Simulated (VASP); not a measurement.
**Ir: 7 runs along one coordinate**

System: Ir (Fm-3m, 1 atom in the cell).
Method: Kohn-Sham DFT of a periodic cell, PBEsol, VASP PAW PBE potentials, recommended, no spin polarisation (VASP 6.6.1).

The 7 runs differ only in the geometry, by an even scaling of the cell at fixed fractional positions. The structure derives from an entry of the Crystallography Open Database.

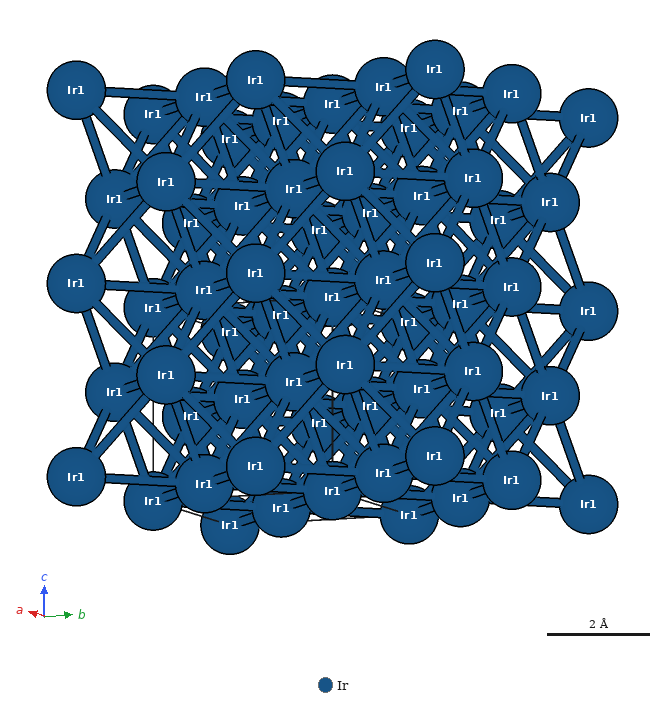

Figure 1. The structure of run 4 (ball-and-stick view of the cell 4 times as large as that of the calculation, set on its symmetry axes, repeated 2 × 2 × 2, seen at an oblique angle; atoms are numbered from 1 in the order of the input).

## INCAR of run 4
```
SYSTEM = Ir
PREC     = Accurate       ! precision mode
ENCUT    = 520            ! plane-wave cutoff, eV
EDIFF    = 1E-7           ! SCF threshold, eV
ISMEAR   = -1             ! smearing method
SIGMA    = 0.05           ! smearing width, eV
LREAL    = .FALSE.        ! projectors in reciprocal space
LASPH    = .TRUE.         ! aspherical terms in the spheres
NELM     = 80             ! most SCF steps
ALGO     = Normal         ! electronic algorithm
ISIF     = 2              ! what is computed and relaxed
LWAVE    = .FALSE.        ! write WAVECAR
LCHARG   = .FALSE.        ! write CHGCAR
GGA      = PS             ! functional
NBANDS   = 10             ! bands
```

## KPOINTS of run 4
```
Automatic mesh
0
G
  12 12 12
  0 0 0
```

## POSCAR of run 4
```
Ir
1.0
    0.0000000000      1.9156000000      1.9156000000
    1.9156000000      0.0000000000      1.9156000000
    1.9156000000      1.9156000000      0.0000000000
Ir
1
Direct
    0.0000000000      0.0000000000      0.0000000000
```

Command:
```bash
cat potpaw_PBE.64/Ir/POTCAR > POTCAR
mpirun -np 1 vasp_std > vasp.out
```

Lattice vectors (Å) and fractional positions of run 4:
```
   0.000000    1.915600    1.915600
   1.915600    0.000000    1.915600
   1.915600    1.915600    0.000000
Ir  0.000000  0.000000  0.000000
```

Run 2 differs from it as follows:
```diff
-    0.0000000000      1.9156000000      1.9156000000
-    1.9156000000      0.0000000000      1.9156000000
-    1.9156000000      1.9156000000      0.0000000000
+    0.0000000000      1.8897103398      1.8897103398
+    1.8897103398      0.0000000000      1.8897103398
+    1.8897103398      1.8897103398      0.0000000000
```

## Results, with one run withheld

| run | volume per atom (Å³) | free energy per atom, from the lowest run given (meV) | pressure (GPa) |
| --- | --- | --- | --- |
| 1 | 13.215 | 72.19 | 28.70 |
| 2 | 13.496 | ? | ? |
| 3 | 13.778 | 7.84 | 8.65 |
| 4 | 14.059 | 0.00 | 0.30 |
| 5 | 14.340 | 5.97 | −7.09 |
| 6 | 14.621 | 24.12 | −13.62 |
| 7 | 14.902 | 53.06 | −19.39 |

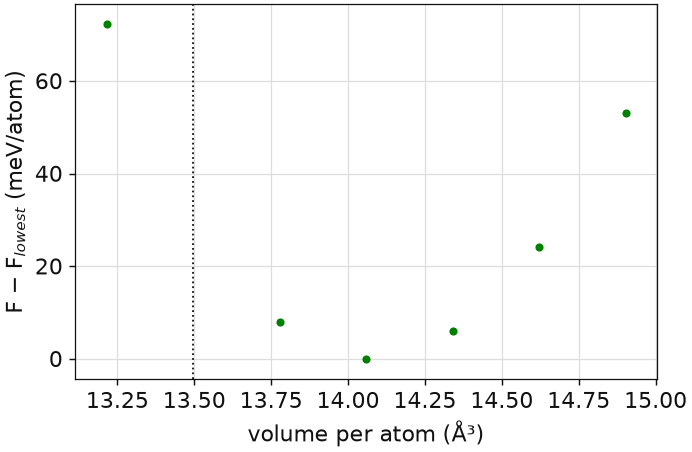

Figure 2. Free energy per atom of the runs given; the dotted line marks run 2.

Fit the runs given and predict run 2.

A cubic polynomial in V^(−2/3) (the Birch–Murnaghan form), fitted to the 6 runs given, misses them by at most 0.02 meV per atom. With x = V^(−2/3) − 0.17106 Å⁻², it reads F = 0.33186 − 1311.8 x + 1.3038e+06 x² + 3.9647e+06 x³ (meV per atom). At run 2 it gives 31.27 meV per atom, and the run itself gives 31.23. The slope of the fit gives a pressure −dF/dV of 18.13 GPa there, and the run prints 18.07 GPa. The two needn't agree exactly: the fit is approximate, and the printed stress carries an error of its own. The fit has its minimum at 14.072 Å³ per atom, where V d²F/dV² gives 390 GPa: the bulk modulus at this level, since symmetry fixes the shape and the positions.

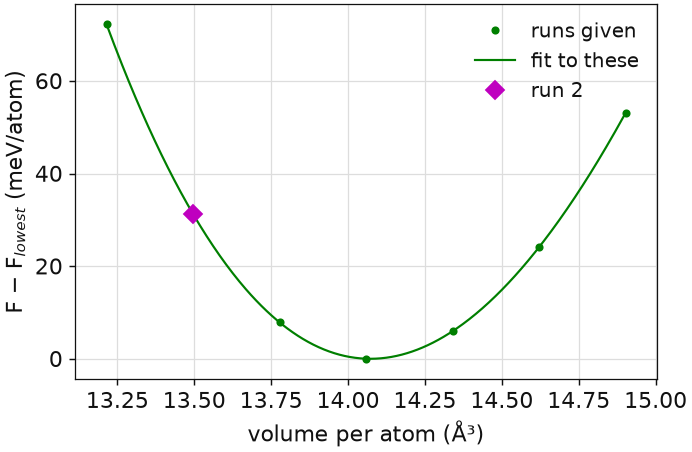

Figure 3. The fit and the withheld run.

## OSZICAR and lines of OUTCAR (run 2)
```
N       E                     dE             d eps       ncg     rms          rms(c)
DAV:   1     0.481367715933E+02    0.48137E+02   -0.43415E+03  1448   0.822E+02
DAV:   2    -0.954226793481E+01   -0.57679E+02   -0.55213E+02  1494   0.202E+02
DAV:   3    -0.104140200399E+02   -0.87175E+00   -0.87023E+00  1708   0.296E+01
DAV:   4    -0.104212086676E+02   -0.71886E-02   -0.71877E-02  1608   0.249E+00
DAV:   5    -0.104213469703E+02   -0.13830E-03   -0.13830E-03  1658   0.324E-01    0.179E+01
DAV:   6    -0.992156189457E+01    0.49979E+00   -0.79995E-01  1622   0.110E+01    0.732E+00
DAV:   7    -0.981700341450E+01    0.10456E+00   -0.28753E-01  1712   0.605E+00    0.143E+00
DAV:   8    -0.981555219559E+01    0.14512E-02   -0.19764E-03  1546   0.445E-01    0.127E+00
DAV:   9    -0.980959045023E+01    0.59617E-02   -0.31418E-03  1588   0.822E-01    0.557E-02
DAV:  10    -0.980955498911E+01    0.35461E-04   -0.33400E-05  2088   0.715E-02    0.317E-02
DAV:  11    -0.980955646795E+01   -0.14788E-05   -0.21216E-06  1596   0.105E-02    0.547E-03
DAV:  12    -0.980955650658E+01   -0.38630E-07   -0.39588E-08   984   0.224E-03
   1 F= -.98095565E+01 E0= -.98073467E+01  d E =-.441963E-02
[... from OUTCAR:]
  free energy    TOTEN  =        -9.80955651 eV
  energy without entropy =       -9.80513687  energy(sigma->0) =       -9.80734669
 E-fermi :  11.1290     XC(G=0): -14.3801     alpha+bet :-16.4586
  free  energy   TOTEN  =        -9.8095565066 eV
  energy  without entropy=       -9.8051368741  energy(sigma->0) =       -9.80734669
```

Notes: Spin–orbit coupling is left out, which matters for Ir.

Time and hardware: 5 timed runs behind this (PBEsol equation of state) took 5.5 to 7.8 s of wall time each (median 5.6 s), on one MPI rank of AMD EPYC 9R45 (Zen 5). The hosts were shared with other jobs.
